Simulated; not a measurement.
Consider Ga₄As₄CSO (slab).

Input

```
crystal:
  lattice:
    - [8.0267120191, 0.0, 0.0]
    - [-4.0133560095, 6.9513365174, 0.0]
    - [0.0, 0.0, 24.9450143248]
  atoms:
    - { symbol: As, position: [0.5, 0.0, 0.3207053681] }
    - { symbol: As, position: [0.5, 0.5, 0.3207053681] }
    - { symbol: As, position: [0.0, 0.0, 0.3207053681] }
    - { symbol: As, position: [0.0, 0.5, 0.3207053681] }
    - { symbol: Ga, position: [0.1666666667, 0.8333333333, 0.3535465144] }
    - { symbol: Ga, position: [0.1666666667, 0.3333333333, 0.3535465144] }
    - { symbol: Ga, position: [0.6666666667, 0.8333333333, 0.3535465144] }
    - { symbol: Ga, position: [0.6666666667, 0.3333333333, 0.3535465144] }
    - { symbol: As, position: [0.6666666667, 0.8333333333, 0.4618593653] }
    - { symbol: As, position: [0.6666666667, 0.3333333333, 0.4618593653] }
    - { symbol: As, position: [0.1666666667, 0.8333333333, 0.4618593653] }
    - { symbol: As, position: [0.1666666667, 0.3333333333, 0.4618593653] }
    - { symbol: Ga, position: [0.3333333333, 0.6666666667, 0.4846535449] }
    - { symbol: Ga, position: [0.3333333333, 0.1666666667, 0.4846535449] }
    - { symbol: Ga, position: [0.8333333333, 0.6666666667, 0.4846535449] }
    - { symbol: Ga, position: [0.8333333333, 0.1666666667, 0.4846535449] }
    - { symbol: O, position: [0.0, 0.0, 0.6597947552] }
    - { symbol: C, position: [0.0, 0.0, 0.6101856435] }
    - { symbol: S, position: [0.0, 0.0, 0.5455875648] }
    - { symbol: O, position: [0.5, 0.5, 0.6597947552] }
    - { symbol: C, position: [0.5, 0.5, 0.6101856435] }
    - { symbol: S, position: [0.5, 0.5, 0.5455875648] }
basis:
  ecutwfc: 420
kpoints:
  mp_grid: { grid: [2, 2, 1] }
hamiltonian:
  xc: pbe
  dispersion: d3bj
scf:
  occupations: { method: gaussian, width: 0.05 }
output:
  forces: true
  eigenvalues: true
  write_density: true
  write_potential: true
  elf: true
  volumetric_format: npy
relax:
  adjacent_minimum: "off"
  f_tol: 0.04
  max_steps: 100
  constraints: [{ sites: [0, 1, 2, 3, 4, 5, 6, 7] }]
efield:
  axis: 3
  dipole_correction: true
  ramp_width: 0.04
```

Command:

```sh
dft run input.yaml --threads 4 --pin off --max-ram 10240MiB --backend cpu --events-out ev --progress --plain --runs-dir out
```

The fields are those of the run's last geometry, not of the input's.

Method: DFT PBE+D3(BJ), scalar-relativistic, plane waves, PAW.

What will maps of the valence pseudo-density and electron localisation function show?

C–O (1.17 Å): ρ at the midpoint is about 3.7 e/Å³; the ELF peaks at about 0.85 between the atoms.
C–S (1.57 Å): the density is about 1.7 e/Å³ at the midpoint; the ELF peaks at about 0.85 between the atoms.
Ga–As (2.41 Å): the density is about 0.53 e/Å³ at the midpoint; the ELF peaks at about 0.75 between the atoms.
Ga–As (2.46 Å): the density is about 0.49 e/Å³ at the midpoint; the ELF is about 0.70 at the midpoint.

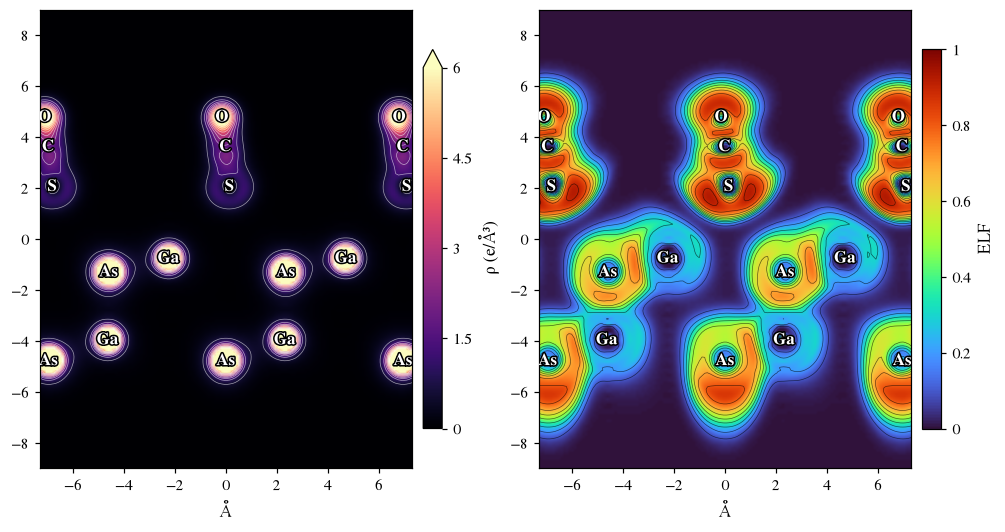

Computed valence pseudo-density and electron localisation function on the (110) plane of the calculation cell, a cut from vacuum to vacuum, in this order. 

In a PAW calculation such maps are meaningful between the atoms, not at the nuclei.

Cost: the PBE+D3(BJ) relaxation behind this (22 atoms in its input) needed 93 s on 4 threads of Intel Xeon Platinum 8488C (Sapphire Rapids), with a peak memory of 3.3 GiB. The host was shared, so the time is rough. The program was a development build.
